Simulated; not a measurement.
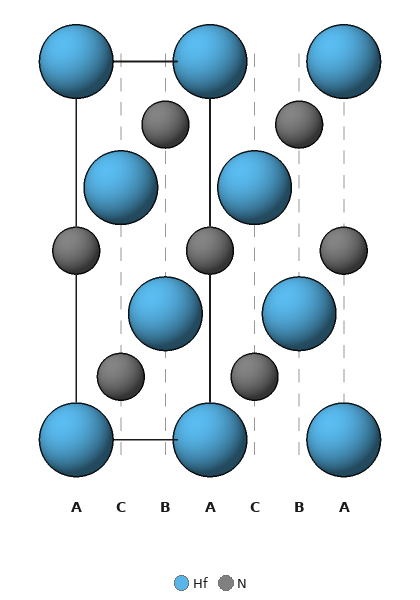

Projection along an edge of the hexagonal mesh, stacking direction [111] upwards. The dashed lines mark the three columns A (0, 0), B (1/3, 2/3) and C (2/3, 1/3). The box is the hexagonal cell of the face-centred cubic lattice. The sequence starts with the first layer at or above the cell's origin.

HfN. Coordinates: the end point of a relaxation with the program, DFT PBE, scalar-relativistic, plane waves, PAW.

> Give the sequence of layers in one repeat, with element and column.

Hf(A) – N(C) – Hf(B) – N(A) – Hf(C) – N(B) (six layers in 7.88 Å).

> How are the N layers alone stacked?

N layers alone: CAB, the cubic close-packed type.

> Which positions between or in the N layers do the other atoms fill?

Hf: three octahedral sites, counted in one hexagonal cell.

A run of the PBE cell relaxation behind this (2 atoms in its input) took 34 s of wall time on one thread of Arm Neoverse V1, with a peak memory of 0.37 GiB. The host was shared, and the program was a development build.
